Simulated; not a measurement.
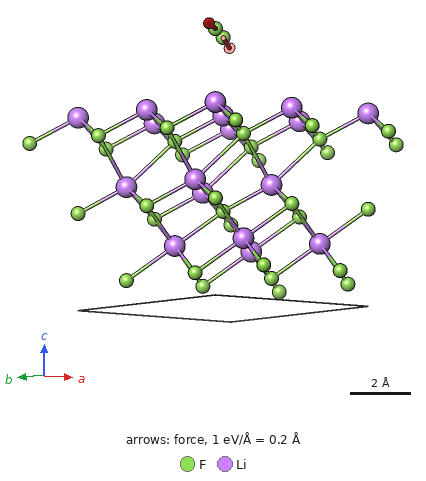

Starting geometry of a slab of composition Li6F7 (cut from the Fm-3m phase) with the computed forces as red arrows. The picture is a ball-and-stick view of the cell of the calculation, outlined in the plane, without the vacuum (origin shifted), seen from a free direction.

Case: 1 F2 a cell, tilted, over a top Li site. The slab is the (1 1 1) face of LiF with F2 on it. 12 atoms are held fixed.

Computed with DFT PBE+D3(BJ), scalar-relativistic, plane waves, PAW.

Input file:
```yaml
crystal:
  lattice:
    - [5.6574267962, 0.0, 0.0]
    - [-2.8287133981, 4.8994753256, 0.0]
    - [0.0, 0.0, 23.850187045]
  atoms:
    - { symbol: F, position: [0.1666666667, 0.3333333333, 0.3354271388] }
    - { symbol: F, position: [0.1666666667, 0.8333333333, 0.3354271388] }
    - { symbol: F, position: [0.6666666667, 0.3333333333, 0.3354271388] }
    - { symbol: F, position: [0.6666666667, 0.8333333333, 0.3354271388] }
    - { symbol: Li, position: [0.3333333333, 0.1666666667, 0.3838467762] }
    - { symbol: Li, position: [0.3333333333, 0.6666666667, 0.3838467762] }
    - { symbol: Li, position: [0.8333333333, 0.1666666667, 0.3838467762] }
    - { symbol: Li, position: [0.8333333333, 0.6666666667, 0.3838467762] }
    - { symbol: F, position: [0.5, 0.5, 0.4322664136] }
    - { symbol: F, position: [0.5, 0.0, 0.4322664136] }
    - { symbol: F, position: [0.0, 0.5, 0.4322664136] }
    - { symbol: F, position: [0.0, 0.0, 0.4322664136] }
    - { symbol: Li, position: [0.6666666667, 0.3333333333, 0.4690051195] }
    - { symbol: Li, position: [0.6666666667, 0.8333333333, 0.4690051195] }
    - { symbol: Li, position: [0.1666666667, 0.3333333333, 0.4690051195] }
    - { symbol: Li, position: [0.1666666667, 0.8333333333, 0.4690051195] }
    - { symbol: F, position: [0.8333333333, 0.6666666667, 0.5335062181] }
    - { symbol: F, position: [0.8333333333, 0.1666666667, 0.5335062181] }
    - { symbol: F, position: [0.3333333333, 0.6666666667, 0.5335062181] }
    - { symbol: F, position: [0.3333333333, 0.1666666667, 0.5335062181] }
    - { symbol: Li, position: [0.0, 0.5, 0.5692018192] }
    - { symbol: Li, position: [0.0, 0.0, 0.5692018192] }
    - { symbol: Li, position: [0.5, 0.5, 0.5692018192] }
    - { symbol: Li, position: [0.5, 0.0, 0.5692018192] }
    - { symbol: F, position: [0.5, 0.0, 0.6807313429] }
    - { symbol: F, position: [0.2380320455, -0.2354608148, 0.6839220935] }
basis:
  ecutwfc: 420
kpoints:
  mp_grid: { grid: [3, 3, 1] }
hamiltonian:
  xc: pbe
  dispersion: d3bj
scf:
  occupations: { method: gaussian, width: 0.05 }
output:
  forces: true
  eigenvalues: true
relax:
  adjacent_minimum: "off"
  f_tol: 0.04
  max_steps: 100
  constraints: [{ sites: [0, 1, 2, 3, 4, 5, 6, 7, 8, 9, 10, 11] }]
efield:
  axis: 3
  dipole_correction: true
  ramp_width: 0.04
```

Launched with:
```bash
dft run input.yaml --threads 2 --pin off --max-ram 5120MiB --backend cpu --events-out ev --progress --plain --runs-dir out
```

Question: Is this structure relaxed? If not, where do the atoms go?

Answer: It isn't relaxed: the largest force vector, on F atoms, is 7.81 eV/Å. The final displacements follow the starting forces only in part (cosine between the two patterns 0.38). The energy falls by 8.573 eV per cell of the calculation in 16 geometry steps. Largest force component left free by the constraints: 6.3 eV/Å at the start, 0.035 eV/Å at the end. The largest move is that of F25, 2.25 Å at 50° to the normal (−c side). By element the largest moves are F 2.25 Å, Li 0.41 Å. The lattice vectors keep their values. Among the contacts that change: Li23–F25 3.883 → 1.781 Å, Li21–F25 3.883 → 1.837 Å, Li22–F26 3.587 → 1.778 Å, F25–F26 1.415 → 2.827 Å. New near contacts form: Li21–F25 (3.88 → 1.84 Å), Li21–F26 (3.09 → 1.85 Å), Li22–F26 (3.59 → 1.78 Å), Li23–F25 (3.88 → 1.78 Å). Among the angles between lasting bonds that change: Li23–F20–Li24 100.3° → 82.3°, Li22–F20–Li24 100.3° → 82.7°, F18–Li24–F19 100.3° → 84.1°. Cost: 7.2 min on 2 threads of Arm Neoverse V2, with other jobs on the host, peak memory 1.2 GiB.

Limits of the set-up: the k-point mesh may be coarse for a cell with partly filled bands; the periodic images lie only 5.7 Å apart, so the values are limited by the cell's size.
